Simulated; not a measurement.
Geometry relaxation, with input and output: ZrO2 (part 3 of 3)

The same run, continued: ZrO2 (P4₂/nmc, 6 atoms in the cell); DFT with PBE, PAW plane waves, spin–orbit coupling; cutoff 420 eV, 6×6×4 k-mesh, Fermi–Dirac smearing of 0.0155 eV. The structure derives from an entry of the Crystallography Open Database.

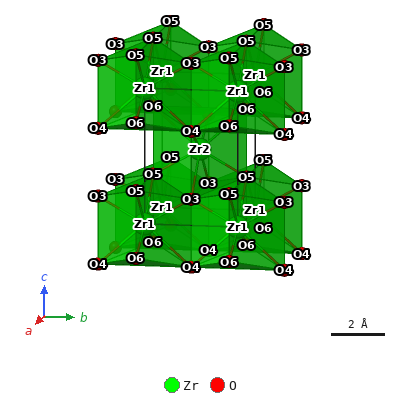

**Figure 1.** The geometry at step 5 of the log (polyhedral view of the cell of the calculation, seen slightly off an axis; polyhedra are completed across the faces of the cell; atoms are numbered from 1 in the order of the input).

### Output, continued
```
  k-point 0: bands = ["-36.7303", "-36.7303", "-36.6852", "-36.6852", "-16.0987", "-16.0987", "-15.8418", "-15.8418", "-14.5243", "-14.5243", "-14.1945", "-14.1945", "-14.0862", "-14.0862", "-14.0547", "-14.0547", "-6.6842", "-6.6842", "-5.5151", "-5.5151", "-4.9841", "-4.9841", "-4.6849", "-4.6849", "6.0688", "6.0688", "6.2437", "6.2437", "6.4331", "6.4331", "6.4444", "6.4444", "8.3732", "8.3732", "8.4598", "8.4598", "9.3800", "9.3800", "9.3993", "9.3993", "9.8767", "9.8767", "10.5591", "10.5591", "10.6315", "10.6315", "10.6370", "10.6370", "14.7679", "14.7679", "15.2909", "15.2909", "15.8828", "15.8828", "16.1538", "16.1538", "17.2577", "17.2577", "17.4651", "17.4651"]
  k-point 1: bands = ["-36.7237", "-36.7237", "-36.6918", "-36.6918", "-16.0603", "-16.0603", "-15.8786", "-15.8786", "-14.4695", "-14.4695", "-14.1745", "-14.1745", "-14.1610", "-14.1610", "-14.0754", "-14.0754", "-6.4509", "-6.4509", "-5.4020", "-5.4020", "-5.2640", "-5.2640", "-4.8079", "-4.8079", "6.4988", "6.4988", "6.6011", "6.6011", "6.6048", "6.6048", "6.7847", "6.7847", "7.8308", "7.8308", "7.8767", "7.8767", "9.1304", "9.1304", "9.7337", "9.7337", "9.8315", "9.8315", "9.8399", "9.8399", "10.6655", "10.6655", "10.6723", "10.6723", "14.9098", "14.9098", "15.5188", "15.5188", "15.6941", "15.6941", "16.1128", "16.1128", "17.8763", "17.8763", "18.2846", "18.2846"]
  k-point 2: bands = ["-36.7078", "-36.7078", "-36.7078", "-36.7078", "-15.9687", "-15.9687", "-15.9687", "-15.9687", "-14.3254", "-14.3254", "-14.3254", "-14.3254", "-14.1250", "-14.1250", "-14.1250", "-14.1250", "-5.8761", "-5.8761", "-5.8761", "-5.8761", "-5.1138", "-5.1138", "-5.1138", "-5.1138", "6.9793", "6.9793", "6.9793", "6.9793", "7.2328", "7.2328", "7.2328", "7.2328", "7.6803", "7.6803", "7.6803", "7.6803", "8.1383", "8.1383", "8.1383", "8.1383", "10.1256", "10.1256", "10.1256", "10.1256", "10.7064", "10.7064", "10.7064", "10.7064", "15.2789", "15.2789", "15.2789", "15.2789", "15.9458", "15.9458", "15.9458", "15.9458", "18.9451", "18.9451", "18.9451", "18.9451"]
  k-point 29: bands = ["-36.6769", "-36.6769", "-36.6769", "-36.6769", "-16.1414", "-16.1414", "-16.1414", "-16.1414", "-14.5788", "-14.5788", "-14.5788", "-14.5788", "-14.3305", "-14.3305", "-14.3305", "-14.3305", "-5.0556", "-5.0556", "-5.0556", "-5.0556", "-4.9392", "-4.9392", "-4.9392", "-4.9392", "6.6107", "6.6107", "6.6107", "6.6107", "6.9965", "6.9965", "6.9965", "6.9965", "8.9657", "8.9657", "8.9657", "8.9657", "9.0183", "9.0183", "9.0183", "9.0183", "9.2193", "9.2193", "9.2193", "9.2193", "10.6076", "10.6076", "10.6076", "10.6076", "15.8113", "15.8113", "15.8113", "15.8113", "16.4299", "16.4299", "16.4299", "16.4299", "16.9588", "16.9588", "16.9588", "16.9588"]
--- Relaxed structure (7 steps of the walk, 7 accepted, 2 SCFs on fresh bases) ---
  F+E_penalty+E_count = -10649.56176009 eV   max|allowed force component| = 3.813e-4 eV/Å   (the final SCF, on the basis selected at the relaxed cell)
  cell:  # Å, volume = 69.2639 Å³
    - [3.6209920951432646, -3.21476355705707e-35, 0.0]
    - [-3.21476355705707e-35, 3.6209920951432646, 0.0]
    - [0.0, 0.0, 5.282648246810074]
  atoms:
    - { symbol: Zr, position: [-3.009379736802047e-36, 1.5565757259320938e-37, -2.2161597452564116e-19] }
    - { symbol: Zr, position: [0.5, 0.5, 0.5] }
    - { symbol: O, position: [-5.499900898293395e-36, 0.5, 0.19277774163620282] }
    - { symbol: O, position: [6.537618048914796e-36, 0.5, 0.6927777416362028] }
    - { symbol: O, position: [0.5, 5.188585753107053e-38, 0.30722225836379724] }
    - { symbol: O, position: [0.5, -1.5565757259320958e-37, 0.8072222583637975] }
--- Löwdin populations: 6 sites ---
  site symbol       q [e]
     0     Zr     10.5425
     1     Zr     10.5425
     2      O      6.6787
     3      O      6.6787
     4      O      6.6787
     5      O      6.6787
  spilling = 0.004169 (of n_electrons = 48.000000)
--- Bader charges: 6 sites ---
  site symbol  charge [e]  shift [e]  m_x [muB]  m_y [muB]  m_z [muB]
     0     Zr      2.6058     0.0004     0.0000     0.0000     0.0000
     1     Zr      2.6058     0.0004     0.0000     0.0000     0.0000
     2      O     -1.3029     0.0002     0.0000     0.0000     0.0000
     3      O     -1.3029     0.0002     0.0000     0.0000     0.0000
     4      O     -1.3029     0.0002     0.0000     0.0000     0.0000
     5      O     -1.3029     0.0002     0.0000     0.0000     0.0000
  estimated error of the sums over rays = 6.3e-4 e
```

### Trajectory as extended XYZ (Å, eV, eV/Å), 9 frames, from step=1 to step=9
```
6
Lattice="3.6249 0.0000 0.0000 0.0000 3.6249 0.0000 0.0000 0.0000 5.2184" Properties=species:S:1:pos:R:3:forces:R:3 step=1 energy=-10649.54270 pressure_GPa=-0.46
Zr    0.0000    0.0000    0.0000    0.0000   0.0000   0.0000
Zr    1.8124    1.8124    2.6092    0.0000   0.0000   0.0000
O     0.0000    1.8124    1.0593    0.0000   0.0000  -0.1496
O     0.0000    1.8124    3.6685    0.0000   0.0000  -0.1496
O     1.8124    0.0000    1.5499    0.0000   0.0000   0.1496
O     1.8124    0.0000    4.1591    0.0000   0.0000   0.1496
6
Lattice="3.6148 0.0000 0.0000 0.0000 3.6148 0.0000 0.0000 0.0000 5.2536" Properties=species:S:1:pos:R:3:forces:R:3 step=2 energy=-10649.54880 pressure_GPa=-0.13
Zr    0.0000    0.0000    0.0000    0.0000   0.0000   0.0000
Zr    1.8074    1.8074    2.6268    0.0000   0.0000   0.0000
O     0.0000    1.8074    1.0558    0.0000   0.0000  -0.1451
O     0.0000    1.8074    3.6826    0.0000   0.0000  -0.1451
O     1.8074    0.0000    1.5710    0.0000   0.0000   0.1451
O     1.8074    0.0000    4.1978    0.0000   0.0000   0.1451
6
Lattice="3.6121 0.0000 0.0000 0.0000 3.6121 0.0000 0.0000 0.0000 5.2681" Properties=species:S:1:pos:R:3:forces:R:3 step=3 energy=-10649.55621 pressure_GPa=0.57
Zr    0.0000    0.0000    0.0000    0.0000   0.0000   0.0000
Zr    1.8061    1.8061    2.6341    0.0000   0.0000   0.0000
O     0.0000    1.8061    1.0384    0.0000   0.0000  -0.0729
O     0.0000    1.8061    3.6724    0.0000   0.0000  -0.0729
O     1.8061    0.0000    1.5957    0.0000   0.0000   0.0729
O     1.8061    0.0000    4.2298    0.0000   0.0000   0.0729
6
Lattice="3.6234 0.0000 0.0000 0.0000 3.6234 0.0000 0.0000 0.0000 5.3009" Properties=species:S:1:pos:R:3:forces:R:3 step=4 energy=-10649.55523 pressure_GPa=-0.79
Zr    0.0000    0.0000    0.0000    0.0000   0.0000   0.0000
Zr    1.8117    1.8117    2.6504    0.0000   0.0000   0.0000
O     0.0000    1.8117    1.0149    0.0000   0.0000   0.0019
O     0.0000    1.8117    3.6653    0.0000   0.0000   0.0019
O     1.8117    0.0000    1.6355    0.0000   0.0000  -0.0019
O     1.8117    0.0000    4.2860    0.0000   0.0000  -0.0019
6
Lattice="3.6208 0.0000 0.0000 0.0000 3.6208 0.0000 0.0000 0.0000 5.2755" Properties=species:S:1:pos:R:3:forces:R:3 step=5 energy=-10649.55839 pressure_GPa=0.10
Zr    0.0000    0.0000    0.0000    0.0000   0.0000   0.0000
Zr    1.8104    1.8104    2.6378    0.0000   0.0000   0.0000
O     0.0000    1.8104    1.0191    0.0000   0.0000   0.0010
O     0.0000    1.8104    3.6569    0.0000   0.0000   0.0010
O     1.8104    0.0000    1.6186    0.0000   0.0000  -0.0010
O     1.8104    0.0000    4.2564    0.0000   0.0000  -0.0010
6
Lattice="3.6210 0.0000 0.0000 0.0000 3.6210 0.0000 0.0000 0.0000 5.2786" Properties=species:S:1:pos:R:3:forces:R:3 step=6 energy=-10649.55821 pressure_GPa=0.00
Zr    0.0000    0.0000    0.0000    0.0000   0.0000   0.0000
Zr    1.8105    1.8105    2.6393    0.0000   0.0000   0.0000
O     0.0000    1.8105    1.0189    0.0000   0.0000   0.0000
O     0.0000    1.8105    3.6582    0.0000   0.0000   0.0000
O     1.8105    0.0000    1.6204    0.0000   0.0000   0.0000
O     1.8105    0.0000    4.2597    0.0000   0.0000   0.0000
6
Lattice="3.6210 0.0000 0.0000 0.0000 3.6210 0.0000 0.0000 0.0000 5.2786" Properties=species:S:1:pos:R:3:forces:R:3 step=7 energy=-10649.56184 pressure_GPa=0.10
Zr    0.0000    0.0000    0.0000    0.0000   0.0000   0.0000
Zr    1.8105    1.8105    2.6393    0.0000   0.0000   0.0000
O     0.0000    1.8105    1.0189    0.0000   0.0000  -0.0005
O     0.0000    1.8105    3.6582    0.0000   0.0000  -0.0005
O     1.8105    0.0000    1.6204    0.0000   0.0000   0.0005
O     1.8105    0.0000    4.2597    0.0000   0.0000   0.0005
6
Lattice="3.6210 0.0000 0.0000 0.0000 3.6210 0.0000 0.0000 0.0000 5.2826" Properties=species:S:1:pos:R:3:forces:R:3 step=8 energy=-10649.56163 pressure_GPa=0.00
Zr    0.0000    0.0000    0.0000    0.0000   0.0000   0.0000
Zr    1.8105    1.8105    2.6413    0.0000   0.0000   0.0000
O     0.0000    1.8105    1.0184    0.0000   0.0000  -0.0003
O     0.0000    1.8105    3.6597    0.0000   0.0000  -0.0003
O     1.8105    0.0000    1.6229    0.0000   0.0000   0.0003
O     1.8105    0.0000    4.2643    0.0000   0.0000   0.0003
6
Lattice="3.6210 0.0000 0.0000 0.0000 3.6210 0.0000 0.0000 0.0000 5.2826" Properties=species:S:1:pos:R:3:forces:R:3 step=9 energy=-10649.56176 pressure_GPa=0.01
Zr    0.0000    0.0000    0.0000    0.0000   0.0000   0.0000
Zr    1.8105    1.8105    2.6413    0.0000   0.0000   0.0000
O     0.0000    1.8105    1.0184    0.0000   0.0000  -0.0004
O     0.0000    1.8105    3.6597    0.0000   0.0000  -0.0004
O     1.8105    0.0000    1.6229    0.0000   0.0000   0.0004
O     1.8105    0.0000    4.2643    0.0000   0.0000   0.0004
```

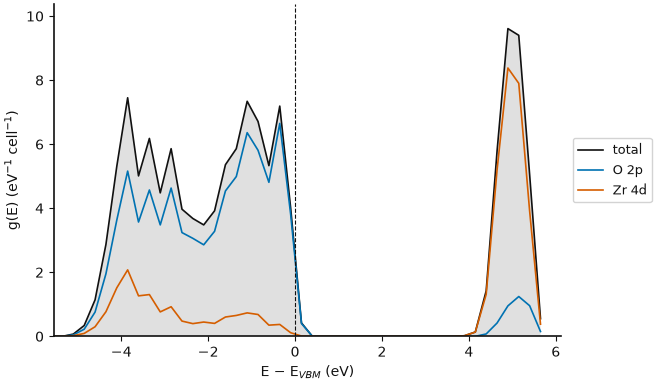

**Figure 2.** Density of states (projected on Löwdin-orthogonalised atomic shells), with energies from the valence-band top. There is a gap of 4.06 eV on the k-point mesh.

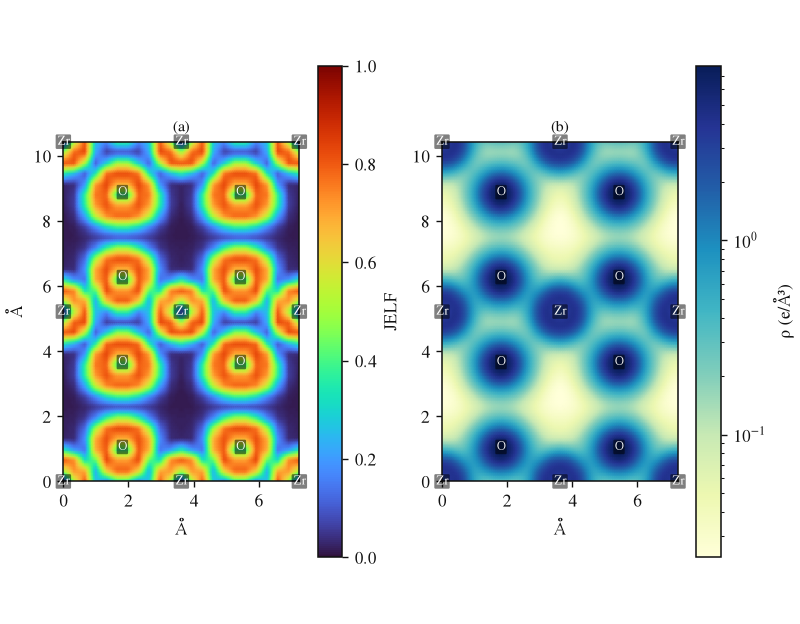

**Figure 3.** (a) current-corrected electron localisation function; (b) valence pseudo-density on the plane of lattice vectors 2 and 3 of the input at fractional height 0.000 along vector 1, 2 × 2 cells, interpolated from points about 0.3 Å apart. The plane passes within 0.2 Å of Zr and O sites. The density in this plane falls to 0.023 e/Å³ at its lowest. The fields are smooth PAW fields, not the true ones close to the nuclei.

The run was set up as follows.

### Input file
```yaml
crystal:
  lattice:
    - [3.62486244, 0.0, 0.0]
    - [0.0, 3.62486244, 0.0]
    - [0.0, 0.0, 5.21840684]
  atoms:
    - { symbol: Zr, position: [0.0, 0.0, 0.0] }
    - { symbol: Zr, position: [0.5, 0.5, 0.5] }
    - { symbol: O, position: [0.0, 0.5, 0.203] }
    - { symbol: O, position: [0.0, 0.5, 0.703] }
    - { symbol: O, position: [0.5, 0.0, 0.297] }
    - { symbol: O, position: [0.5, 0.0, 0.797] }
  symmetry: { tolerance: 0.0003 }
kpoints:
  mp_grid: { grid: [6, 6, 4], shift: [0, 0, 0] }
magnetization:
  noncollinear: true
  spin_orbit: true
scf:
  occupations: { method: fermi_dirac, width: 0.0155 }
  lower_state_search: "off"
hamiltonian:
  pseudopotentials: { kind: paw_fr }
  xc: pbe
basis:
  ecutwfc: 420
  fft_grid_basis: typed
relax:
  max_steps: 40
  cell: { p_target: 0.0 }
output:
  forces: true
  stress: true
  eigenvalues: true
  bader: true
  populations: true
  elf: true
  write_potential: true
  volumetric_format: npy
  dos:
    e_range: [-12, 8]
    de: 0.05
    projected: { site_lists: { O: [O], Zr: [Zr] } }
    method: { smearing: { sigma: 0.1, scheme: gaussian } }
checkpoint:
  read: saved_state
```

Command:
```bash
dft run input.yaml --threads 2 --pin off --max-ram 2560MiB --backend cpu --events-out ev --progress --plain --runs-dir out
```

### Key numbers

```json
{"quantity": "outcome", "value": "converged"}
{"quantity": "space group (tolerance 0.01 Å)", "value": "P4₂/nmc (137)"}
{"quantity": "electrons treated", "value": "48"}
{"quantity": "free energy", "value": "−10649.5618 eV"}
{"quantity": "Fermi energy", "value": "12.759 eV"}
{"quantity": "gap on the k-point mesh", "value": "4.06 eV"}
{"quantity": "net moment of the cell", "value": "0.00 μB"}
{"quantity": "integrated absolute moment", "value": "0.00 μB"}
{"quantity": "pressure", "value": "0.01 GPa"}
{"quantity": "final volume", "value": "69.26 Å³"}
{"quantity": "largest force (length of the vector) at the end", "value": "under 0.001 eV/Å"}
{"quantity": "final cell", "value": "a = 3.621 Å, b = 3.621 Å, c = 5.283 Å, α = 90.00°, β = 90.00°, γ = 90.00°"}
{"quantity": "hardware", "value": "2 threads of Arm Neoverse N1, 98 GiB of memory available, shared host"}
{"quantity": "wall time", "value": "4.3 min (CPU time 8.5 min)"}
{"quantity": "peak memory", "value": "0.66 GiB"}
```
